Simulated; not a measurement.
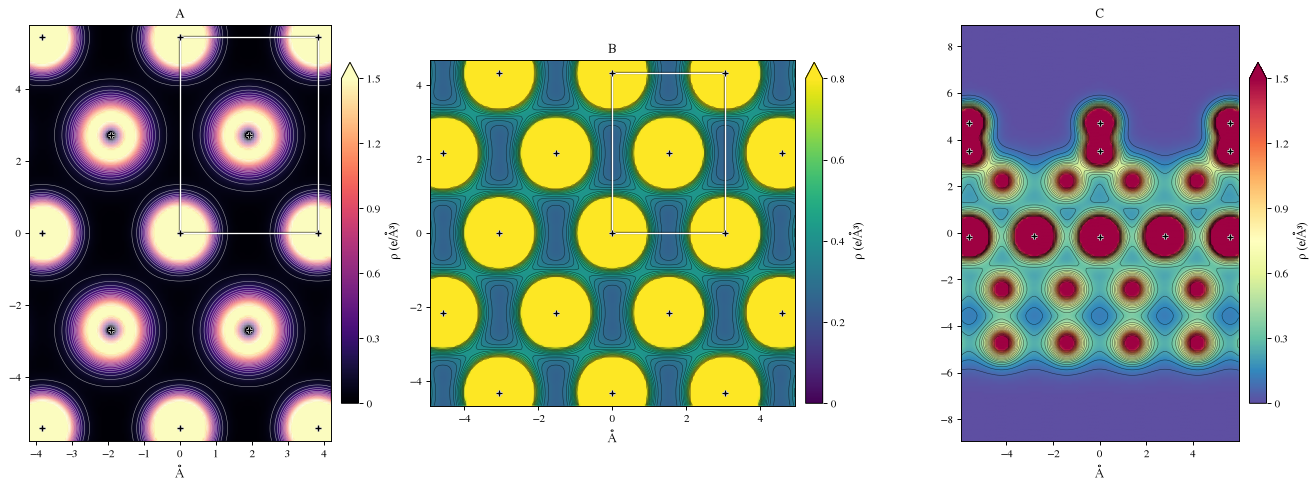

The valence charge density (pseudo) of 3 systems, each on a plane through atoms (crosses mark nuclei in the plane).

These are results of an electronic-structure code, DFT PBE, scalar-relativistic, plane waves, PAW, not measurements.

System 1: Pt$_{16}$NO (slab), the (11̄0) plane of the calculation cell, a cut from vacuum to vacuum. Relaxed with some atoms held in place (force components of up to 0.4 eV/Å remain on those); computed without spin polarisation.

```
Pt N O
1.0
     5.61459    0.00000    0.00000
    -2.80729    4.86238    0.00000
     0.00000    0.00000   27.03644
Pt N O
16 1 1
Direct
  0.33333 0.16667 0.31439
  0.33333 0.66667 0.31439
  0.83333 0.16667 0.31439
  0.83333 0.66667 0.31439
  0.66667 0.33333 0.39917
  0.66667 0.83333 0.39917
  0.16667 0.33333 0.39917
  0.16667 0.83333 0.39917
  0.99614 0.49807 0.48399
  0.00000 0.00000 0.48289
  0.50193 0.49807 0.48399
  0.50193 0.00386 0.48399
  0.33333 0.66667 0.56604
  0.33707 0.16853 0.57187
  0.83147 0.66293 0.57187
  0.83147 0.16853 0.57187
  0.00000 0.00000 0.61978
  0.00000 0.00000 0.66408
```

System 2: Ru, the (101̄) plane of the conventional cell. Space group Im-3m; a generated structure, not necessarily the stable one; computed without spin polarisation.

```yaml
crystal:
  lattice:
    - [3.05337, 0.00000, 0.00000]
    - [0.00000, 3.05337, 0.00000]
    - [0.00000, 0.00000, 3.05337]
  atoms:
    - { symbol: Ru, position: [0.00000, 0.00000, 0.00000] }
    - { symbol: Ru, position: [0.50000, 0.50000, 0.50000] }
```

System 3: KCl, the (011̄) plane of the conventional cell. Space group Pm-3m.

```
K Cl
1.0
     3.83485    0.00000    0.00000
     0.00000    3.83485    0.00000
     0.00000    0.00000    3.83485
K Cl
1 1
Direct
  0.00000 0.00000 0.00000
  0.50000 0.50000 0.50000
```

> Match each panel to its system.

Panel A is system 3, KCl: the plane holds K and Cl. K–Cl (3.32 Å): the density is about 0.07 e/Å³ at the midpoint. Panel B is system 2, Ru: the plane holds Ru. Ru–Ru (2.64 Å): ρ is about 0.41 e/Å³ halfway. Panel C is system 1, Pt$_{16}$NO: the plane holds Pt, N and O. N–O (1.20 Å): ρ at the midpoint is about 3.7 e/Å³.

Wall times: PBE cell relaxation (2 runs), 9 to 19 s each on one thread; PBE relaxation (18 atoms), 5.4 min on 4 threads. They ran on Arm Neoverse N1. Launch command of the longest: `dft run input.yaml --threads 4 --pin off --max-ram 10240MiB --backend cpu --events-out ev --progress --plain --runs-dir out`. The times give a sense of scale, and aren't a controlled comparison. The hosts were shared with other jobs. The program was a development build.
